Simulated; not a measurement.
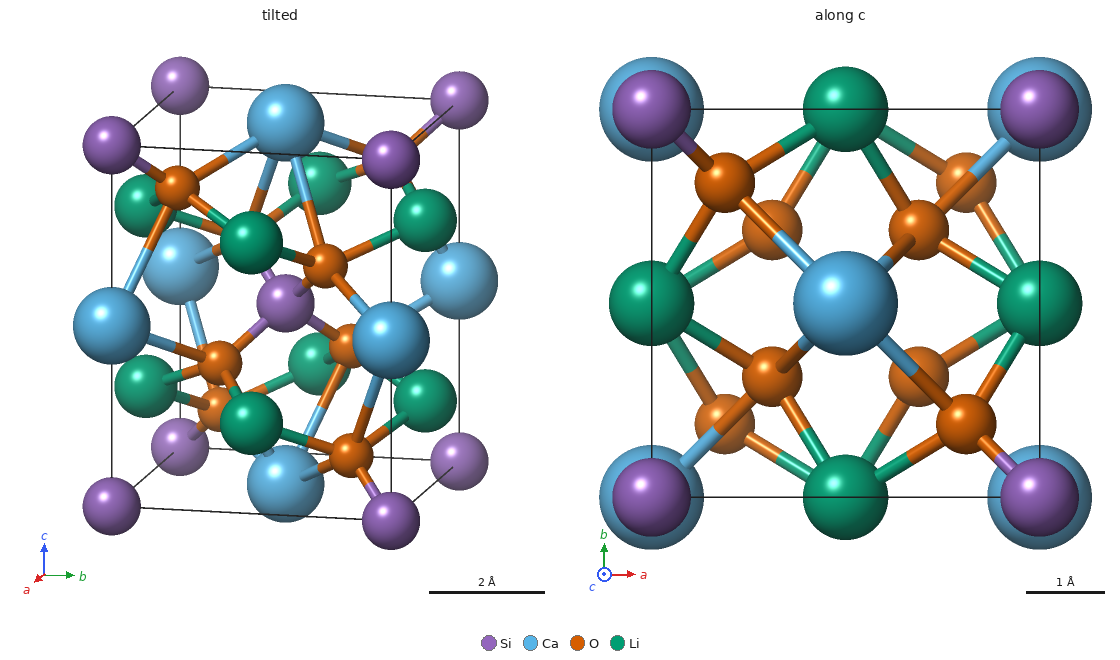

The figure gives a ball-and-stick picture of the atoms, viewed slightly off an axis and along the c axis. The outline marks the conventional unit cell. Cell: a = 5.02 Å, b = 5.02 Å, c = 6.45 Å, α = 90.00°, β = 90.00°, γ = 90.00°.

Where the cell comes from: a structure as deposited in the Crystallography Open Database, scaled to 98.5 % of the listed volume. No relaxation was applied. An electronic-structure calculation with the program was run on it.

Caption:

It has the composition Li₂CaSiO₄. The structure has I-42m (No. 121) symmetry and a body-centred tetragonal lattice. Content of the cell: 4 Li, 2 Ca, 2 Si, 8 O (Z = 2). Each Si atom is coordinated by four O in a tetrahedral arrangement at about 1.6 Å. Ca bonds to eight O at about 2.4 to 2.7 Å. The O atoms are each bonded to two Ca, two Li and one Si (about 2.4 to 2.7 Å to Ca, 2.0 Å to Li, 1.6 Å to Si). Li is coordinated by four O at about 2.0 Å. With all bonds counted the structure is a three-dimensional framework. Leaving out the bonds to Ca and Li, what remains is separate SiO4 groups.

The calculation used DFT, PAW plane waves, r2SCAN, with cutoff 500 eV, k-points about 0.25 Å⁻¹ apart, Fermi-Dirac smearing of 0.041 eV, no spin polarisation.

Predict the gap.

An insulator at this level, with a gap of 6.31 eV on the k-mesh.

What charge does Bader's analysis assign to each element?

Li +0.89 e; Ca +1.61 e; Si +3.31 e; O -1.67 e.

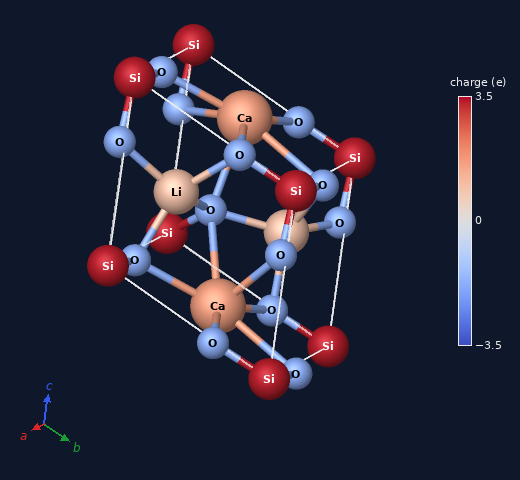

The atoms coloured by those charges. The run's cell of 8 atoms is drawn, so axes and origin can differ from the first picture.

Is the structure relaxed at this level of theory?

No. The largest force is 0.56 eV/Å, on O. The pressure is 2.1 GPa, so the cell would expand.

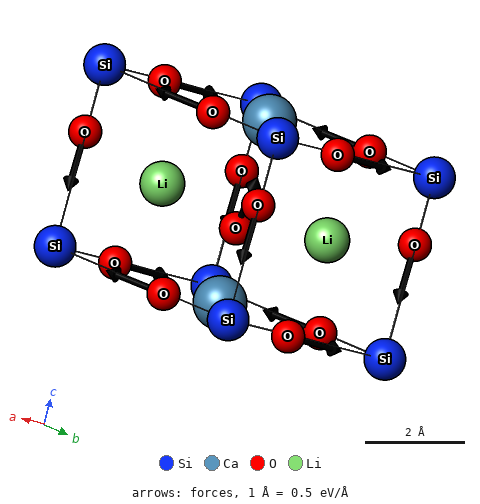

The forces as arrows. The run's cell of 8 atoms is drawn, so axes and origin can differ from the first picture.

Cost: the run behind this (8 atoms in its input) took 2.3 min of wall time on one thread (processor not recorded). The program was a development build.
